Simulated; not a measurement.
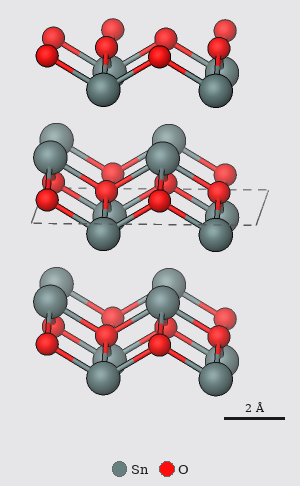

A scan of a crystal of SnO (Cmce): the crystal is pulled apart rigidly along the normal of the (0 0 1) plane of the conventional cell, at a cut between a plane of Sn below and one of O above, 1.15 Å apart. One cut stands in each cell, which starts 9.9 Å high; nothing is relaxed, and the dashed outline marks the cut. The picture shows the perfect crystal around the cut (dashed). The picture is a ball-and-stick view of the layers on both sides of the cut, seen from the side, nearly along the cut plane.

Theory: DFT r2SCAN, scalar-relativistic, plane waves, PAW. Settings: plane-wave cutoff 500 eV; k-point mesh 9 × 9 × 4; occupations gaussian; smearing width 0.03 eV; no spin polarisation. Energies (free energies at the smearing named) are counted from the relaxed crystal.

```
Sn O
1.0
    -2.69244    2.69253    0.00000
    -2.69244   -2.69253    0.00000
     0.00000    0.00000    9.87555
Sn O
4 4
Direct
  0.00007 0.99993 0.99467
  0.99993 0.00007 0.49467
  0.49992 0.50008 0.26233
  0.50008 0.49992 0.76233
  0.99990 0.50010 0.37850
  0.00010 0.49990 0.87850
  0.49990 0.00010 0.37850
  0.50010 0.99990 0.87850
```

Q: Predict the energy profile (the opening: −0.30, −0.15, 0.00, 0.25, 0.50, 0.75, 1.00, 1.50, 2.00, 3.00, 4.50, 6.00 Å).

A:
| opening (Å) | ΔE per area (J/m²) |
| --- | --- |
| −0.30 | 0.8 |
| −0.15 | 0.2 |
| 0.00 | 0.0 |
| 0.25 | 0.5 |
| 0.50 | 1.6 |
| 0.75 | 3.1 |
| 1.00 | 4.4 |
| 1.50 | 6.1 |
| 2.00 | 7.0 |
| 3.00 | 7.7 |
| 4.50 | 8.0 |
| 6.00 | 8.1 |

At the widest opening, 6.00 Å, the energy has risen by 8.1 J/m², where the curve has levelled off: this is the ideal work of separation, the sum of the two unrelaxed surface energies of a slab 9.9 Å thick. The steepest rise lies between 0.50 Å and 0.75 Å, with a mean traction of about 57 GPa. Pressing the cut together by 0.30 Å costs 0.8 J/m². The band gap on the mesh, 0.50 eV in the reference, closes at 0.50 Å, 0.75 Å, 1.00 Å, 1.50 Å, 2.00 Å, 3.00 Å, 4.50 Å, 6.00 Å.

As a plot:

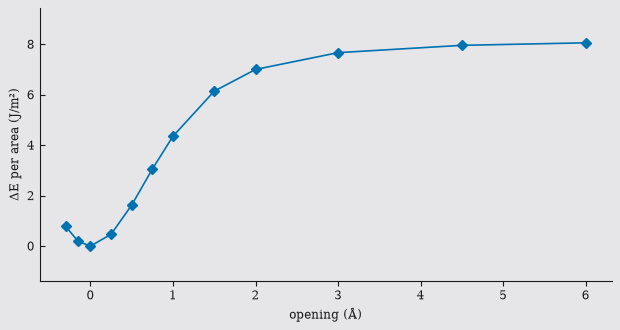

Limits of the set-up: without a dispersion correction the spacing of layers or molecules that only dispersion holds together is unreliable.

Time and hardware: 12 of the runs behind this (r2SCAN single point; inputs of 8 atoms) took 12 to 43 s of wall time each (median 23 s), on 2 threads of AMD EPYC 9R45 (Zen 5). Launch command: `dft run input.yaml --threads 2 --pin off --max-ram 5120MiB --backend cpu --events-out ev --progress --plain --runs-dir out`. The hosts were shared with other jobs. The program was a development build.
